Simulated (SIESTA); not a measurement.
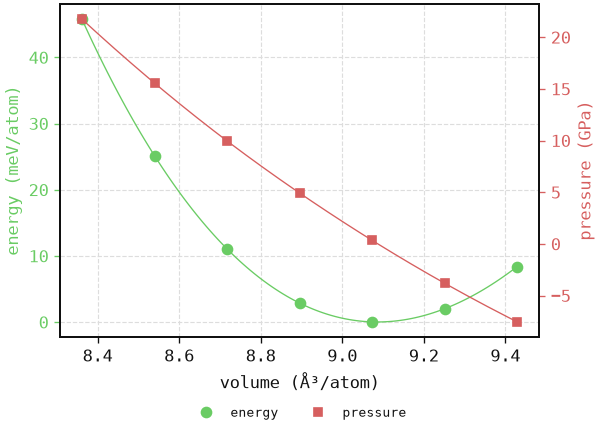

The plot gives the computed energy and pressure against volume for Al₂O₃, space group R-3 (No. 148).

Cell as given: a = 5.252 Å, b = 5.252 Å, c = 5.252 Å, α = 54.35°, β = 54.35°, γ = 54.35°; 10 atoms.

Method: DFT in numerical atomic orbitals with pseudopotentials, no spin polarisation; energies at scaled volumes of the given cell, shape and fractions fixed, counted from the fit's minimum, third-order Birch-Murnaghan fit (SIESTA 5.4.2). Level: PBEsol.

```
         setting                                                                     value
          k mesh                                                                     5×5×5
     occupations                                                               Fermi–Dirac
  smearing width                                                                   0.05 eV
      potentials  PseudoDojo 0.4 standard, converted to PSML, two zetas on semicore shells
program settings                                             basis DZP, mesh cutoff 800 Ry
```

**Give the fitted equation-of-state parameters.**

A third-order Birch–Murnaghan fit gives V0 = 9.09 Å³/atom, B0 = 221 GPa and B′ = 4.0.

**What does the pressure do across the range?**

It falls from 21.73 GPa at volume 8.3619 Å³/atom to −7.56 GPa at 9.4294 Å³/atom, and changes sign near 9.09 Å³/atom.

Note: mulliken charges of long orbitals; the atomic fractions, and in a volume scan the shape, are frozen while scaling, which makes layered, chain and framework solids too stiff.

Wall-clock times with 10 atoms in the input, where recorded: PBEsol single point (6 runs), 4.9 to 6.5 min each; PBEsol equation of state, 40 min. They ran on one thread of AMD EPYC 9R45 (Zen 5). This isn't a like-for-like benchmark. The hosts were shared with other jobs.
